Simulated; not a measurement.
Structure data:

```
CELL_PARAMETERS angstrom
3.28640 0.00000 0.00000
0.00000 3.28640 0.00000
0.00000 0.00000 3.03360
ATOMIC_POSITIONS crystal
Sb 0.00000 0.00000 0.00000
```

What crystal do these data define?

Answer. The element is antimony. Space group P4/mmm (No. 123), lattice primitive tetragonal. The cell holds one atom. Each Sb has six Sb in a distorted octahedral arrangement at 3.03 to 3.29 Å. The bonds build a three-dimensional framework.

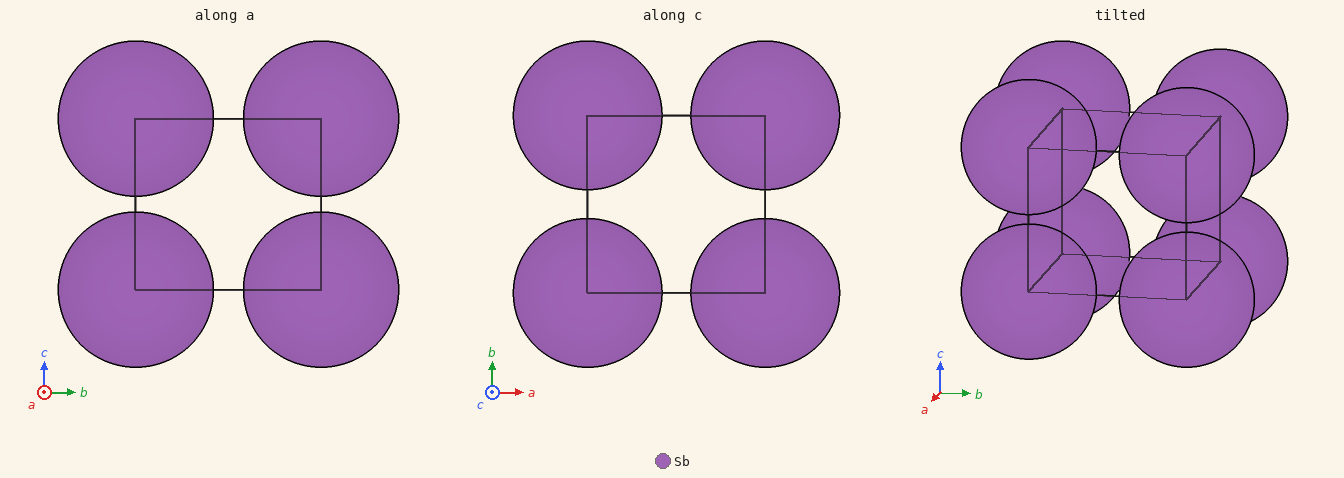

View along the a axis, along the c axis and slightly off an axis, drawn as a space-filling model. Lines trace the edges of the conventional unit cell. Colours: antimony purple.

Origin of the cell: a structure as deposited in the Crystallography Open Database. The cell was then strained or its atoms displaced on purpose. The program was used for an electronic-structure calculation on it.

At this level of theory the run's own cell isn't at rest (stretched, at -5 GPa), so its distances can differ from those at equilibrium, the more so the softer the solid.

The r2SCAN single point behind this needed 25 s of wall time on one thread of Arm Neoverse V1, with a peak memory of 0.49 GiB. Command: `dft run input.yaml --threads 1 --pin off --max-ram 2560MiB --backend cpu --events-out ev --progress --plain --runs-dir out`. The host was shared with other jobs. The program was a development build.
